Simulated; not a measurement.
System: Mn₃GaC, space group Pm-3m (No. 221).

The given structure:
```
CELL_PARAMETERS angstrom
3.89600 0.00000 0.00000
0.00000 3.89600 0.00000
0.00000 0.00000 3.89600
ATOMIC_POSITIONS crystal
Mn 0.00000 0.50000 0.50000
Mn 0.50000 0.00000 0.50000
Mn 0.50000 0.50000 0.00000
Ga 0.00000 0.00000 0.00000
C 0.50000 0.50000 0.50000
```

Input of one of the runs behind the figure:
```
crystal:
  lattice:
    - [3.896, 0.0, 0.0]
    - [0.0, 3.896, 0.0]
    - [0.0, 0.0, 3.896]
  atoms:
    - { symbol: Mn, position: [0.0, 0.5, 0.5], spin: 4.0 }
    - { symbol: Mn, position: [0.5, 0.0, 0.5], spin: 4.0 }
    - { symbol: Mn, position: [0.5, 0.5, 0.0], spin: 4.0 }
    - { symbol: Ga, position: [0.0, 0.0, 0.0] }
    - { symbol: C, position: [0.5, 0.5, 0.5] }
basis:
  ecutwfc: 500
kpoints:
  mp_grid: { grid: [10, 10, 10] }
hamiltonian:
  xc: r2scan
scf:
  occupations: { method: gaussian, width: 0.1 }
  lower_state_search: "off"
output:
  forces: true
  stress: true
  eigenvalues: true
  populations: true
magnetization:
  spin_polarized: true
```

Run as:
```bash
dft run input.yaml --threads 1 --pin off --max-ram 2560MiB --backend cpu --events-out ev --progress --plain --runs-dir out
```

How it was computed, with an electronic-structure code: several magnetic starts of one crystal ranked at fixed atoms, signs over the magnetic atoms (u up, d down), a propagation vector with a half doubling the cell with reversed moments; plane-wave DFT of a periodic cell. Level: r2SCAN.

cell charge 0 e; exact exchange fraction 0; dispersion correction none; potentials PAW default; wave cutoff 500 eV; k mesh 10x10x10; occupation rule Gaussian; occupation width 0.1 eV.

The k mesh is that of the cell as given; doubled cells use half as many points along the doubled vectors; key: 1 = non-magnetic; 2 = ferromagnetic; 3 = antiferromagnetic doubled q=(1/2 1/2 1/2).

What does the calculation give for the energy above the lowest of each magnetic start?

Among these starts the lowest is no. 2; the next, no. 3, is 22 meV/atom higher.

```csv
magnetic start,energy above the lowest (meV/atom),largest site moment (μB),final order
no. 1,488,0.000,non-magnetic
no. 2,0,2.826,ferromagnetic
no. 3,22,2.784,antiferromagnetic
```

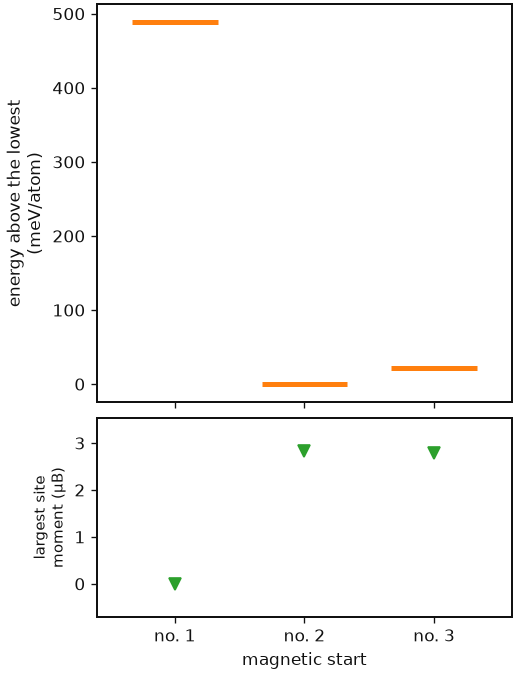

Keep in mind: not tested for a lower state; the state may not be the lowest.

Cost: 3 timed runs behind this (r2SCAN single point; inputs of 5 to 10 atoms) needed 15 s to 2.1 min of wall time each, on one thread of Intel Xeon at 2.8 GHz (Skylake/Cascade Lake). The hosts were shared, and the program was a development build.
